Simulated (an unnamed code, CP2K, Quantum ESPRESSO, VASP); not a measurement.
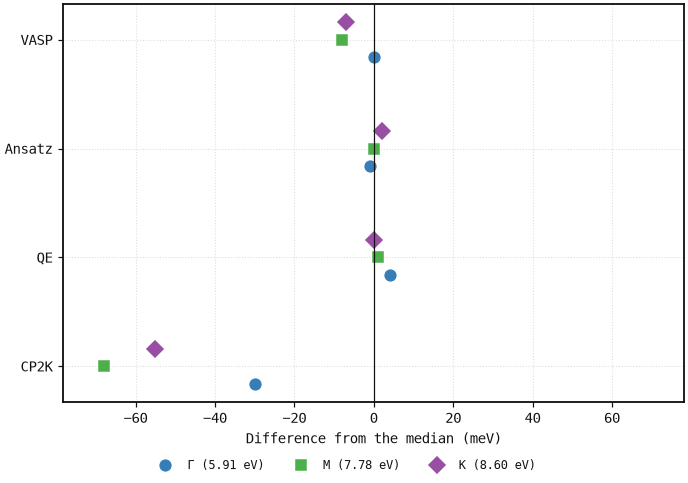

Direct gap at each named k point, for SiO₂, space group P6_422 (No. 181), 9 atoms in the cell; a = 5.061 Å, c = 5.541 Å (hexagonal axes). Four programs ran PBE (no spin polarisation, no spin-orbit coupling) on the same cell and 6×6×5 k mesh. The plot shows each result less the median of the plane-wave runs, which the legend gives. The cell is at 5 GPa in the unnamed code. The smallest gap over all k points computed is less than these values: 5.71 eV in the unnamed code, from the valence top at a point off the named ones to the conduction bottom at Γ.

**How well do the programs agree?**

The plane-wave programs (unnamed code, VASP and Quantum ESPRESSO) agree within 10 meV at these points. CP2K departs by up to −68 meV (at M).

```
         program         kind  valence electrons  Γ (eV)  M (eV)  K (eV)
            CP2K  local basis                 48   5.881   7.715   8.543
Quantum ESPRESSO  plane waves                 48   5.915   7.784   8.598
         unnamed  plane waves                 48   5.910   7.783   8.600
            VASP  plane waves                 48   5.911   7.775   8.591
```

Settings. POTENTIAL_UZH Si GTH-PBE-q4, O GTH-PBE-q6; TZVP-MOLOPT-PBE-GTH basis, Fermi-Dirac smearing of 0.05 eV (CP2K). SSSP 1.3 efficiency PBE, 748 eV cutoff, Fermi-Dirac smearing of 0.05 eV (Quantum ESPRESSO 7.5). Unnamed-code PAW, 420 eV cutoff, Fermi-Dirac smearing of 0.05 eV (unnamed code). VASP PAW PBE potentials, release 64 (Si, O), 520 eV cutoff, Fermi-Dirac smearing of 0.05 eV (VASP).

LDA, GGA and most meta-GGA functionals understate gaps. The usual form of SiO2 is α-quartz. CP2K: the basis of atomic orbitals isn't converged, which shifts gaps and empty levels.

Time and hardware:

- unnamed code: 2.7 s of wall time on 4 threads of an Intel Xeon Platinum 8375C (Ice Lake), started by `dft run input.yaml --threads 4 --pin off --max-ram 10240MiB --backend cpu --events-out ev --progress --plain --runs-dir out`.
- VASP: 1 core of an Intel Xeon 6975P-C (Granite Rapids), started by `mpirun -np 1 vasp_std > vasp.out`.
- Quantum ESPRESSO: 1 thread of an AMD EPYC 7571, started by `OMP_NUM_THREADS=1 pw.x -in pw.in > pw.out`.
- CP2K: 2 cores (one MPI rank each) of an Arm Neoverse V1, started by `OMP_NUM_THREADS=1 mpirun -n 2 cp2k.psmp -i sio2_scf.inp -o sio2_scf.out`.

Time is that of a single run on a shared host, so it is rough. Time includes anything else that the run computed. The unnamed code was a development build.
